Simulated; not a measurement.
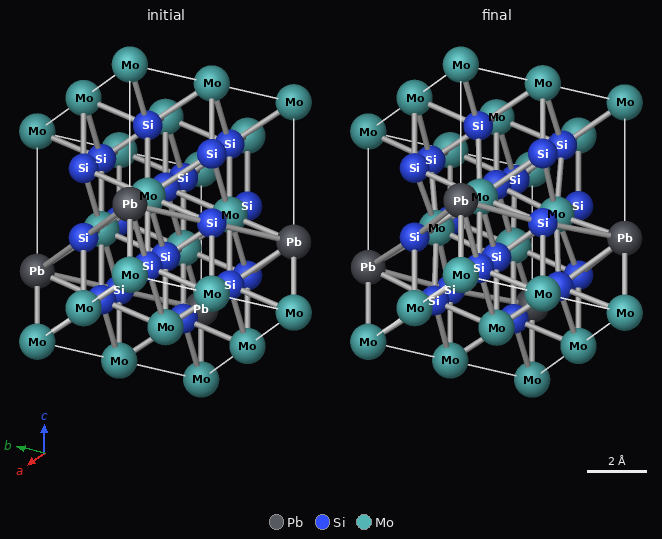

The structure of a defect cell of composition Si₁₄Mo₈Pb before (left) and after (right) a relaxation, at one scale.

The picture is a ball-and-stick view of the cell of the calculation, seen from a free direction.

Case: Pb on a Si site beside a Si vacancy, charge +0, atoms relaxed.

Level of theory: DFT PBE, scalar-relativistic, plane waves, PAW. (plane-wave cutoff 420 eV; k-point mesh 4 × 4 × 3; occupations gaussian; smearing width 0.1 eV; mesh shifted by (0.5, 0.5, 0); no spin polarisation; atoms relaxed in a fixed cell; force threshold 0.02 eV/Å; at most 60 steps)

### Summarise the run.

The energy falls by 1.305 eV per cell of the calculation in 5 accepted moves (7 points after the start). The largest force component goes from 2.2 to 0.0049 eV/Å. The line search rejected the trial step at point 3 of the run, counted from 0. 1 step only repeated the SCF at the same geometry. The largest moves, 0.15 Å, are those of Mo atoms. By element the largest moves are Mo 0.15 Å, Pb 0.14 Å, Si 0.09 Å. The lattice vectors keep their values. Near-neighbour distances that change, for instance: Mo–Mo 3.217 → 3.009 Å, Pb–Si 2.640 → 2.794 Å, Mo–Pb 2.638 → 2.785 Å, Mo–Si 2.638 → 2.527 Å. Among the angles between lasting bonds that change: Mo–Si–Mo 119.7° → 125.8°, Mo–Si–Mo 75.8° → 81.8°, Mo–Si–Mo 120.6° → 114.6°. Cost: 52 s on 4 threads of AMD EPYC 7R43 64-Core Processor (Zen 3), on a shared host, peak memory 1.1 GiB.

Limits of the set-up: the periodic images lie only 6.4 Å apart, so the values are limited by the cell's size.
